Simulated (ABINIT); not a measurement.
System: ScAl₃ (space group Pm-3m).

Method: plane-wave DFT, no spin polarisation; energies at scaled volumes of the given cell, shape and fractions fixed, counted from the fit's minimum, third-order Birch-Murnaghan fit (ABINIT 10.8.3). All runs: no spin polarisation.

k mesh 7×7×7; occupations Fermi–Dirac; smearing width 0.05 eV.

Settings that differ: revPBE: wave cutoff 408 eV, potentials JTH-PAW-PBE-v2.0; LDA-PZ: wave cutoff 544 eV, potentials JTH-PAW-LDA-v2.0; LDA: wave cutoff 544 eV, potentials JTH-PAW-LDA-v2.0; revPBE + D3: wave cutoff 408 eV, potentials JTH-PAW-PBE-v2.0.

Predict the pressure against volume, with one curve for each functional. The cases: revPBE; LDA-PZ; LDA; revPBE + D3.

The fitted equilibrium volumes, smallest first, are LDA 16.377, LDA-PZ 16.384, revPBE + D3 16.639, revPBE 17.559 Å³/atom. The fitted bulk moduli, smallest first, are revPBE 84.8, revPBE + D3 89.3, LDA 97.4, LDA-PZ 97.5 GPa. For revPBE, the pressure falls from 9.00 GPa at volume 16.05 Å³/atom to −2.52 GPa at 18.10 Å³/atom, and changes sign near 17.54 Å³/atom. For LDA-PZ, the pressure falls from 2.03 GPa at volume 16.05 Å³/atom to −7.92 GPa at 18.10 Å³/atom, and changes sign near 16.38 Å³/atom. For LDA, the pressure falls from 1.99 GPa at volume 16.05 Å³/atom to −7.94 GPa at 18.10 Å³/atom, and changes sign near 16.37 Å³/atom.

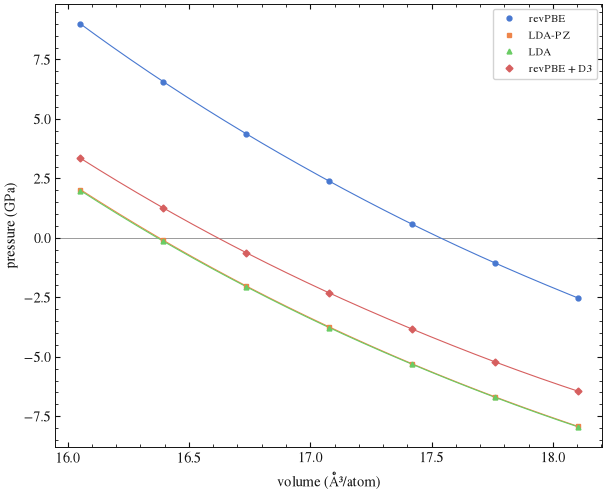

Note: pressures at fixed basis lie under the slope of the energies.

Wall times with 4 atoms in the input: revPBE equation of state, 92 s; LDA-PZ equation of state, 94 s; revPBE+D3 equation of state, 96 s. They ran on one thread of Arm Neoverse V1. Launch command: `abinit run.abi > log 2>&1`. Each time covers all that its run computed. The hosts were shared, so the times are rough.
